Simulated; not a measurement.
System: Ti₃AlN, space group Pm-3m (No. 221).

Input of the run:
```
crystal:
  lattice:
    - [4.1308893501, 0.0, 0.0]
    - [0.0, 4.1308893501, 0.0]
    - [0.0, 0.0, 4.1308893501]
  atoms:
    - { symbol: Ti, position: [0.5, 0.0, 0.5] }
    - { symbol: Ti, position: [0.5, 0.5, 0.0] }
    - { symbol: Ti, position: [0.0, 0.5, 0.5] }
    - { symbol: Al, position: [0.0, 0.0, 0.0] }
    - { symbol: "N", position: [0.5, 0.5, 0.5] }
basis:
  ecutwfc: 420
kpoints:
  mp_grid: { grid: [10, 10, 10] }
hamiltonian:
  xc: pbe
scf:
  occupations: { method: fermi_dirac, width: 0.15 }
output:
  forces: true
  stress: true
  eigenvalues: true
elastic:
  mode: relaxed_ion
  amplitude: 0.005
  stencil: two_point
```

Run as:
```bash
dft run input.yaml --threads 1 --pin off --max-ram 2560MiB --backend cpu --events-out ev --progress --plain --runs-dir out
```

Computed with an electronic-structure code: elastic stress-strain coefficients at zero temperature from small strains of the given cell, Voigt order xx yy zz yz xz xy, Cartesian axes of the cell vectors; plane waves with PAW datasets, Γ-centred k mesh. Level: PBE, no spin polarisation.

| setting | value |
| --- | --- |
| wave cutoff | 420 eV |
| k mesh | 10×10×10 |
| occupations | Fermi–Dirac |
| smearing width | 0.15 eV |
| ions | relaxed |
| strain amplitude | 0.005 |

What does the calculation give for the Young's modulus as a surface whose radius and colour give its value in each direction?

Over all directions E runs from 121 to 157 GPa, a ratio of 1.29. E is 121 GPa along x, y and z alike, and 157 GPa along the body diagonal x + y + z. The Hill averages are K = 159 GPa and G = 52 GPa, Poisson's ratio 0.35; K/G = 3.05.

Stiffness matrix C (GPa), Voigt order:
```
       xx     yy     zz    yz    xz    xy
xx  218.2  130.0  130.0   0.0   0.0   0.0
yy  130.0  218.2  130.0   0.0   0.0   0.0
zz  130.0  130.0  218.2   0.0   0.0   0.0
yz    0.0    0.0    0.0  58.6   0.0   0.0
xz    0.0    0.0    0.0   0.0  58.6   0.0
xy    0.0    0.0    0.0   0.0   0.0  58.6
```

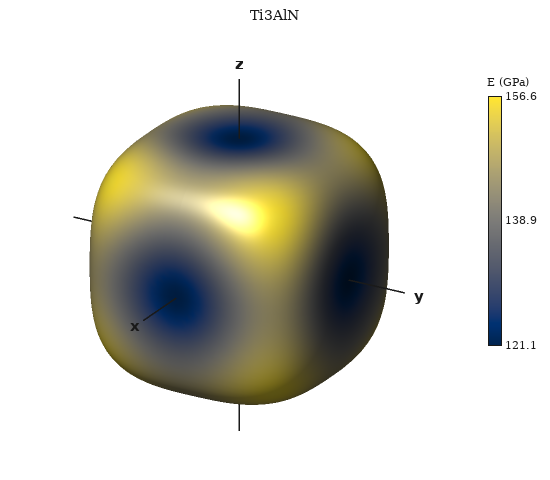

Caveats: metal sensitive to the k mesh.

Run time: the PBE elastic-constant run behind this (5 atoms in its input) took 25 s (wall time) on one thread of AMD EPYC 9R45 (Zen 5), with a peak memory of 0.66 GiB. The host was shared with other jobs. The program was a development build.
